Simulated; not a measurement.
System: TiCo₃, space group Pm-3m (No. 221).

Input of the run:
```
crystal:
  lattice:
    - [3.4341422227, 0.0, 0.0]
    - [0.0, 3.4341422227, 0.0]
    - [0.0, 0.0, 3.4341422227]
  atoms:
    - { symbol: Ti, position: [0.0, 0.0, 0.0] }
    - { symbol: Co, position: [0.0, 0.5, 0.5] }
    - { symbol: Co, position: [0.5, 0.0, 0.5] }
    - { symbol: Co, position: [0.5, 0.5, 0.0] }
basis:
  ecutwfc: 420
kpoints:
  mp_grid: { grid: [12, 12, 12] }
hamiltonian:
  xc: lda
scf:
  occupations: { method: fermi_dirac, width: 0.15 }
output:
  eigenvalues: true
phonons:
  method: dfpt
  eigenvectors: true
```

Command:
```bash
dft run input.yaml --threads 2 --pin off --max-ram 6144MiB --backend cpu --events-out ev --progress --plain --runs-dir out
```

Method: harmonic phonon frequencies at the zone centre with atoms at rest in the given cell, without the long-range term of polar modes, the three translations left out, imaginary frequencies are negative; plane waves with PAW datasets, Γ-centred k mesh. Level: LDA, no spin polarisation.

- wave cutoff: 420 eV
- k mesh: 12×12×12
- occupations: Fermi–Dirac
- smearing width: 0.15 eV
- pressure: 15 GPa
- phonon method: linear response

What does the calculation give for the zone-centre optical phonon frequencies (the three acoustic modes are left out)?

No frequency is imaginary, so the structure is stable to these displacements (zone-boundary modes weren't tested here). The highest mode lies at 333.0 cm⁻¹. The optical modes lie at 229.0 (×3), 252.0 (×3), 333.0 (×3) cm⁻¹.

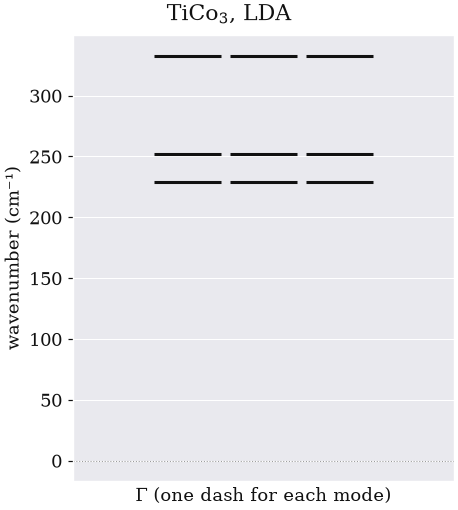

Note: metal sensitive to the k mesh; no spin polarisation, a magnetic state may lie lower.

Run time: the LDA phonon run behind this took 2.4 min of wall time on 2 threads of Arm Neoverse V1, with a peak memory of 2 GiB. The host was shared, and the program was a development build.
